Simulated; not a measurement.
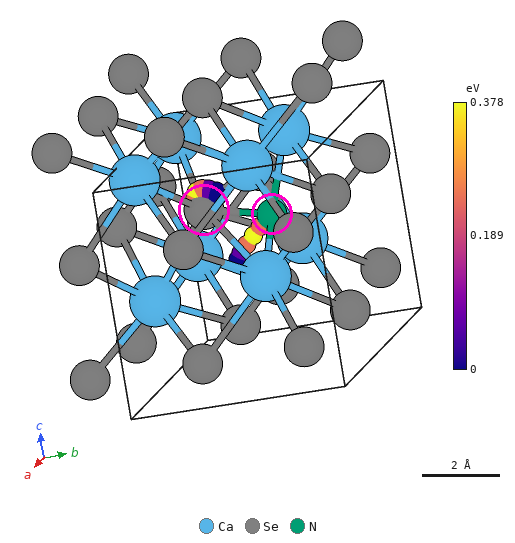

A search for the minimum-energy path of a defect cell of composition Ca₈Se₈N (17 atoms in the cell) by the nudged elastic band. Images are numbered from 0 (start) to 6 (end). The start is drawn whole; smaller spheres mark the moving atoms (Se, N) in the later images, joined by lines and coloured by the energy of the image relative to the start. A ball-and-stick model of the reduced simulation cell (origin moved), seen slightly off an axis. The atoms that move most are ringed. Lengths and directions refer to the drawn axes. Bonds to atoms that aren't drawn are left out.

All numbers below come from DFT PBEsol, scalar-relativistic, plane waves, PAW. Settings: plane-wave cutoff 420 eV; k-point mesh 2 × 2 × 2; Gaussian smearing 0.02 eV; spin collinear; 5 movable images; climbing image.

Describe the path and its energy.

Answer. The N atom travels furthest, 1.57 Å from end to end, along [1 −1 −1], on a straight line. At the highest image its nearest neighbour (Se) is 1.80 Å away, against 1.83 Å at the start, and the surrounding atoms stand up to 0.35 Å off the mean of their end positions. The barrier is about 0.38 eV in both directions, with image 3 at the top; the ends have the same energy. The band converged in 9 iterations. The largest component of the band force went from 11 to 0.0074 eV/Å. The climbing image converged on the top of the path. Its curvatures weren't checked.

Limits of the set-up: the k-point mesh may be coarse for a cell with partly filled bands; the periodic images lie only 8.3 Å apart, so the values are limited by the cell's size.

Timing: the PBEsol path search behind this (17 atoms in its input) took 25 min (wall time) on 4 threads of Arm Neoverse V1, with a peak memory of 4.5 GiB. The command was `dft run input.yaml --threads 4 --pin off --max-ram 8192MiB --backend cpu --events-out ev --progress --plain --runs-dir out`. The host was shared, and the program was a development build.
